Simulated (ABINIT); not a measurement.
**Dielectric calculation, with input and output: SnS (part 1 of 3)**

SnS (Cmcm, 4 atoms in the cell), computed with Kohn-Sham DFT of a periodic cell, PBE, PseudoDojo NC SR PBE v0.4.1 standard, no spin polarisation (ABINIT 10.8.3).

The structure derives from an entry of the Crystallography Open Database.

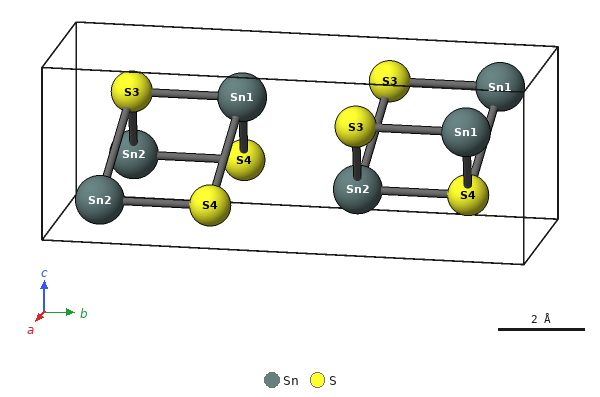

*The structure as given in the input (ball-and-stick view of the cell 2 times as large as that of the calculation, set on its symmetry axes, seen slightly off an axis; atoms are numbered from 1 in the order of the input). An atom can appear more than once, as a periodic image.*

**Summary**

| quantity | value |
| --- | --- |
| outcome | converged |
| space group (tolerance 0.01 Å) | Cmcm (63) |
| electrons treated | 40 |
| free energy | −4891.2795 eV |
| Fermi energy | 4.446 eV |
| pressure | −1.31 GPa |
| largest force (length of the vector) | 0.425 eV/Å |
| ε∞ (xx, yy, zz) | 15.35, 14.91, 20.33 |
| Born charges (mean of the diagonal) | Sn1, Sn2 (4.29 e); S3, S4 (−4.29 e) |
| hardware | 4 threads of Arm Neoverse V2, 24 GiB of memory available, shared host |

The settings depart from the standard set-up of this series, which can bear on the numbers. Points of doubt noted for this run: k mesh coarse for field response.

**Input file**
```
ndtset 3

pp_dirpath "./"
pseudos "Sn.upf, S.upf"

acell 11.5333804718 11.5333804718 7.8933860226
rprim
     0.3398216154    -0.9404899094     0.0000000000
     0.3398216154     0.9404899094     0.0000000000
     0.0000000000     0.0000000000     1.0000000000
ntypat 2
znucl 50 16
natom 4
typat 1 1 2 2
chkprim 0
chksymtnons 0
tolsym 1.0e-6
xred
   0.1200000000   0.8800000000            3/4
   0.8800000000   0.1200000000            1/4
   0.3490000000   0.6510000000            3/4
   0.6510000000   0.3490000000            1/4

ecut 35.0

ngkpt 4 4 4
nshiftk 1
shiftk 0.0 0.0 0.0

ixc 11

nband 20
occopt 1

nstep 80
diemac 6.0

prteig 0
prtebands 0
prtwf 0
prtden 0
prtpot 0

kptopt1 1
tolvrs1 1.0e-15
prtwf1 1

iscf2 -3
rfelfd2 2
rfdir2 1 1 1
getwfk2 1
kptopt2 2
nqpt2 1
qpt2 0.0 0.0 0.0
tolwfr2 1.0e-18
prtwf2 1

rfelfd3 3
rfdir3 1 1 1
getwfk3 1
getddk3 2
kptopt3 2
nqpt3 1
qpt3 0.0 0.0 0.0
tolvrs3 1.0e-9
```

**File mrgddb.in**
```
merged_DDB
SnS
2
runo_DS1_DDB
runo_DS3_DDB
```

**File anaddb.abi**
```
ddb_filepath "merged_DDB"
output_file "anaddb.abo"
outdata_prefix "ana"
asr 2
chneut 1
dipdip 1
dieflag 2
enunit 0
```

Command:
```bash
mpirun --bind-to none -np 4 abinit run.abi > log 2>&1
mrgddb < mrgddb.in > mrgddb.log 2>&1
anaddb anaddb.abi > anaddb.log 2>&1
```

**The program's output**
```
.Version 10.8.3 of ABINIT
 DATASET    1 : space group Cm c m (# 63); Bravais oC (1-face-center ortho.)
================================================================================
 Values of the parameters that define the memory need for DATASET  1.
     intxc =       0    ionmov =       0      iscf =       7    lmnmax =       6
     lnmax =       6     mgfft =      64  mpssoang =       3    mqgrid =    3001
     natom =       4  nloc_mem =       1    nspden =       1   nspinor =       1
    nsppol =       1      nsym =       8    n1xccc =    2501    ntypat =       2
    occopt =       1   xclevel =       2
       mpw =        6661          nfft =      184320          nkpt =          21
================================================================================
================================================================================

 DATASET    2 : space group Cm c m (# 63); Bravais oC (1-face-center ortho.)
================================================================================
 Values of the parameters that define the memory need for DATASET  2 (RF).
     intxc =       0      iscf =      -3    lmnmax =       6     lnmax =       6
     mgfft =      64  mpssoang =       3    mqgrid =    3001     natom =       4
  nloc_mem =       1    nspden =       1   nspinor =       1    nsppol =       1
      nsym =       8    n1xccc =    2501    ntypat =       2    occopt =       1
   xclevel =       2
      nfft =      184320          nkpt =          36
================================================================================
================================================================================

 DATASET    3 : space group Cm c m (# 63); Bravais oC (1-face-center ortho.)
================================================================================
 Values of the parameters that define the memory need for DATASET  3 (RF).
     intxc =       0      iscf =       7    lmnmax =       6     lnmax =       6
     mgfft =      64  mpssoang =       3    mqgrid =    3001     natom =       4
  nloc_mem =       1    nspden =       1   nspinor =       1    nsppol =       1
      nsym =       8    n1xccc =    2501    ntypat =       2    occopt =       1
   xclevel =       2
      nfft =      184320          nkpt =          36
================================================================================
================================================================================

--------------------------------------------------------------------------------
------------- Echo of variables that govern the present computation ------------
--------------------------------------------------------------------------------
 -outvars: echo values of preprocessed input variables --------
            acell      1.1533380472E+01  1.1533380472E+01  7.8933860226E+00 Bohr
              amu      1.18710000E+02  3.20660000E+01
          chkprim           0
      chksymtnons           0
           diemac      6.00000000E+00
             ecut      3.50000000E+01 Hartree
           getddk1          0
           getddk2          0
           getddk3          2
           getwfk1          0
           getwfk2          1
           getwfk3          1
             iscf1          7
             iscf2         -3
             iscf3          7
              ixc          11
           jdtset        1    2    3
           kptopt1          1
           kptopt2          2
           kptopt3          2
         kptrlatt        4    0    0      0    4    0      0    0    4
          kptrlen      3.13543359E+01
            natom           4
            nband1         20
            nband2         20
            nband3         20
           ndtset           3
            ngfft          64      64      45
             nkpt1         21
             nkpt2         36
             nkpt3         36
             nqpt1          0
             nqpt2          1
             nqpt3          1
            nstep          80
             nsym           8
           ntypat           2
        optdriver1          0
        optdriver2          1
        optdriver3          1
           prtden           0
        prtebands           0
           prteig           0
            prtwf1          1
            prtwf2          1
            prtwf3          0
           rfelfd1          0
           rfelfd2          2
           rfelfd3          3
            rprim      3.3982161540E-01 -9.4048990940E-01  0.0000000000E+00
                       3.3982161540E-01  9.4048990940E-01  0.0000000000E+00
                       0.0000000000E+00  0.0000000000E+00  1.0000000000E+00
          spgroup          63
           tolsym      1.00000000E-06
           tolvrs1     1.00000000E-15
           tolvrs2     0.00000000E+00
           tolvrs3     1.00000000E-09
           tolwfr1     0.00000000E+00
           tolwfr2     1.00000000E-18
           tolwfr3     0.00000000E+00
            typat      1  1  2  2
           xangst      2.0739999988E+00  4.3623999969E+00  3.1327499979E+00
                       2.0739999988E+00 -4.3623999969E+00  1.0442499993E+00
                       2.0739999988E+00  1.7334799988E+00  3.1327499979E+00
                       2.0739999988E+00 -1.7334799988E+00  1.0442499993E+00
            xcart      3.9192919829E+00  8.2437412458E+00  5.9200395170E+00
                       3.9192919829E+00 -8.2437412458E+00  1.9733465056E+00
                       3.9192919829E+00  3.2758024424E+00  5.9200395170E+00
                       3.9192919829E+00 -3.2758024424E+00  1.9733465056E+00
             xred      1.2000000000E-01  8.8000000000E-01  7.5000000000E-01
                       8.8000000000E-01  1.2000000000E-01  2.5000000000E-01
                       3.4900000000E-01  6.5100000000E-01  7.5000000000E-01
                       6.5100000000E-01  3.4900000000E-01  2.5000000000E-01
            znucl       50.00000   16.00000

================================================================================

 chkinp: Checking input parameters for consistency, jdtset=   1.

 chkinp: Checking input parameters for consistency, jdtset=   2.

 chkinp: Checking input parameters for consistency, jdtset=   3.

================================================================================
== DATASET  1 ==================================================================

--- !DatasetInfo
iteration_state: {dtset: 1, }
dimensions: {natom: 4, nkpt: 21, mband: 20, nsppol: 1, nspinor: 1, nspden: 1, mpw: 6661, }
cutoff_energies: {ecut:  35.0, pawecutdg:  -1.0, }
electrons: {nelect:   4.00000000E+01, charge:   0.00000000E+00, occopt:   1.00000000E+00, tsmear:   1.00000000E-02, }
meta: {optdriver: 0, ionmov: 0, optcell: 0, iscf: 7, paral_kgb: 0, }
...

 Exchange-correlation functional for the present dataset will be:
  GGA: Perdew-Burke-Ernzerhof functional - ixc=11
  J.P.Perdew, K.Burke, M.Ernzerhof, PRL 77, 3865 (1996)

 Real(R)+Recip(G) space primitive vectors, cartesian coordinates (Bohr,Bohr^-1):
 R(1)=  3.9192920-10.8470280  0.0000000  G(1)=  0.1275741 -0.0460956  0.0000000
 R(2)=  3.9192920 10.8470280  0.0000000  G(2)=  0.1275741  0.0460956  0.0000000
 R(3)=  0.0000000  0.0000000  7.8933860  G(3)=  0.0000000  0.0000000  0.1266883
 Unit cell volume ucvol=  6.7113783E+02 bohr^3
 Angles (23,13,12)=  9.00000000E+01  9.00000000E+01  1.40267987E+02 degrees

 getcut: wavevector=  0.0000  0.0000  0.0000  ngfft=  64  64  45
         ecut(hartree)=     35.000   => boxcut(ratio)=   2.08403

--- Pseudopotential description ------------------------------------------------
- pspini: atom type   1  psp file is ./Sn.upf
  50.00000  14.00000  171031                  znucl, zion, pspdat
12 -101130 2 -1 1628                          pspcod,pspxc,lmax,lloc,mmax
     nproj     2     2     2

- pspini: atom type   2  psp file is ./S.upf
  16.00000   6.00000  171031                  znucl, zion, pspdat
12 -101130 2 -1 1146                          pspcod,pspxc,lmax,lloc,mmax
     nproj     2     2     2

   3.33353433E+03                                ecore*ucvol(ha*bohr**3)
--------------------------------------------------------------------------------

================================================================================

--- !BeginCycle
iteration_state: {dtset: 1, }
solver: {iscf: 7, nstep: 80, nline: 4, wfoptalg: 0, }
tolerances: {tolvrs: 1.00E-15, }
...

     iter   Etot(hartree)      deltaE(h)  residm     vres2
 ETOT  1  -177.06679181342    -1.771E+02 6.346E-01 8.155E+02
 ETOT  2  -179.66599309468    -2.599E+00 6.769E-02 6.296E+02
 ETOT  3  -179.74357103109    -7.758E-02 1.133E-02 4.117E+01
 ETOT  4  -179.74942297203    -5.852E-03 1.208E-01 1.129E+01
 ETOT  5  -179.75094624531    -1.523E-03 5.167E-03 1.050E+00
 ETOT  6  -179.75119364025    -2.474E-04 6.974E-04 1.032E-02
 ETOT  7  -179.75120127386    -7.634E-06 7.148E-05 1.370E-02
 ETOT  8  -179.75120452948    -3.256E-06 1.039E-05 3.482E-04
 ETOT  9  -179.75120473194    -2.025E-07 1.177E-06 4.493E-06
 ETOT 10  -179.75120475526    -2.332E-08 1.886E-07 3.325E-07
 ETOT 11  -179.75120475863    -3.365E-09 2.456E-08 7.784E-08
 ETOT 12  -179.75120475913    -5.043E-10 3.895E-09 6.456E-09
 ETOT 13  -179.75120475920    -7.057E-11 5.539E-10 2.140E-09
 ETOT 14  -179.75120475922    -1.768E-11 8.400E-11 1.136E-11
 ETOT 15  -179.75120475922     5.684E-13 1.272E-11 5.232E-11
 ETOT 16  -179.75120475922     2.643E-12 1.890E-12 1.302E-11
 ETOT 17  -179.75120475921     4.945E-12 2.823E-13 1.327E-12
 ETOT 18  -179.75120475921    -2.842E-12 4.508E-14 2.392E-13
 ETOT 19  -179.75120475922    -2.018E-12 6.311E-15 1.049E-13
 ETOT 20  -179.75120475921     1.222E-12 1.101E-15 4.736E-15
 ETOT 21  -179.75120475921     1.108E-12 1.510E-16 8.205E-16

 At SCF step   21       vres2   =  8.20E-16 < tolvrs=  1.00E-15 =>converged.

 Cartesian components of stress tensor (hartree/bohr^3)
  sigma(1 1)=  6.71811250E-05  sigma(3 2)=  0.00000000E+00
  sigma(2 2)=  3.59663083E-07  sigma(3 1)=  0.00000000E+00
  sigma(3 3)=  6.60596156E-05  sigma(2 1)=  0.00000000E+00
```
